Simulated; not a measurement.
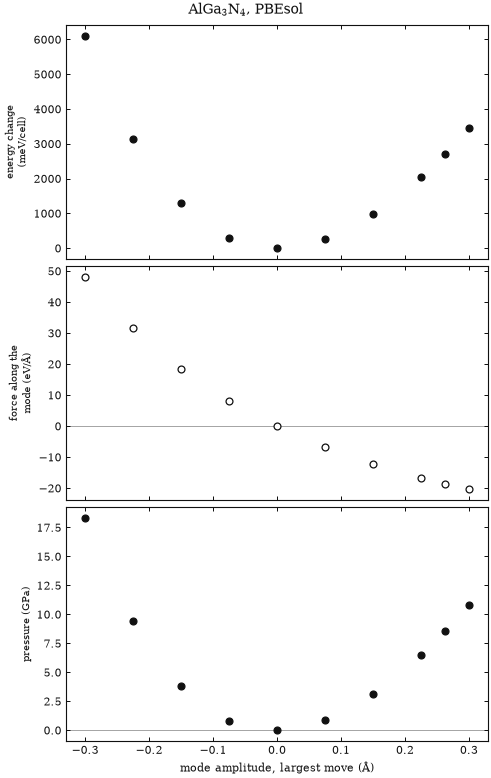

The picture above shows the energy change, force along the mode and pressure against mode amplitude for AlGa₃N₄, space group P-43m (No. 215).

Cell as given: a = 4.468 Å, b = 4.468 Å, c = 4.468 Å, α = 90.00°, β = 90.00°, γ = 90.00°; 8 atoms.

Method: a normal mode of the cell frozen into a crystal at growing amplitude, by plane-wave density functional theory with PAW datasets, free energies less that of the undisturbed cell, pressure positive in compression; scalar-relativistic. Level: PBEsol, no spin polarisation.

| setting | value |
| --- | --- |
| wave cutoff | 420 eV |
| k mesh | 6×6×6 |
| occupations | Gaussian |
| smearing width | 0.05 eV |
| k shift | (0, 0, 0) (mesh steps) |
| start | relaxed |

Tabulate the plotted points.

```json
{"mode amplitude, largest move (Å)": "-0.3000", "energy change (meV/cell)": "6104.0", "force along the mode (eV/Å)": "48.1", "pressure (GPa)": "18.3"}
{"mode amplitude, largest move (Å)": "-0.2250", "energy change (meV/cell)": "3144.5", "force along the mode (eV/Å)": "31.5", "pressure (GPa)": "9.4"}
{"mode amplitude, largest move (Å)": "-0.1500", "energy change (meV/cell)": "1287.4", "force along the mode (eV/Å)": "18.5", "pressure (GPa)": "3.8"}
{"mode amplitude, largest move (Å)": "-0.0750", "energy change (meV/cell)": "298.0", "force along the mode (eV/Å)": "8.2", "pressure (GPa)": "0.8"}
{"mode amplitude, largest move (Å)": "0.0000", "energy change (meV/cell)": "0.0", "force along the mode (eV/Å)": "0.0", "pressure (GPa)": "0.0"}
{"mode amplitude, largest move (Å)": "0.0750", "energy change (meV/cell)": "258.8", "force along the mode (eV/Å)": "-6.7", "pressure (GPa)": "0.9"}
{"mode amplitude, largest move (Å)": "0.1500", "energy change (meV/cell)": "970.3", "force along the mode (eV/Å)": "-12.1", "pressure (GPa)": "3.1"}
{"mode amplitude, largest move (Å)": "0.2250", "energy change (meV/cell)": "2053.4", "force along the mode (eV/Å)": "-16.6", "pressure (GPa)": "6.5"}
{"mode amplitude, largest move (Å)": "0.2625", "energy change (meV/cell)": "2713.8", "force along the mode (eV/Å)": "-18.6", "pressure (GPa)": "8.5"}
{"mode amplitude, largest move (Å)": "0.3000", "energy change (meV/cell)": "3444.3", "force along the mode (eV/Å)": "-20.4", "pressure (GPa)": "10.8"}
```

Time and hardware: 10 of the runs behind this (PBEsol single point; inputs of 8 atoms) needed 2.9 to 7.3 s of wall time each (median 3.1 s), on 2 threads of AMD EPYC 7R43 (Zen 3) or Arm Neoverse N1. Launch command: `dft run input.yaml --threads 2 --pin off --max-ram 5120MiB --backend cpu --events-out ev --progress --plain --runs-dir out`. The hosts were shared, so the times are rough. The program was a development build.
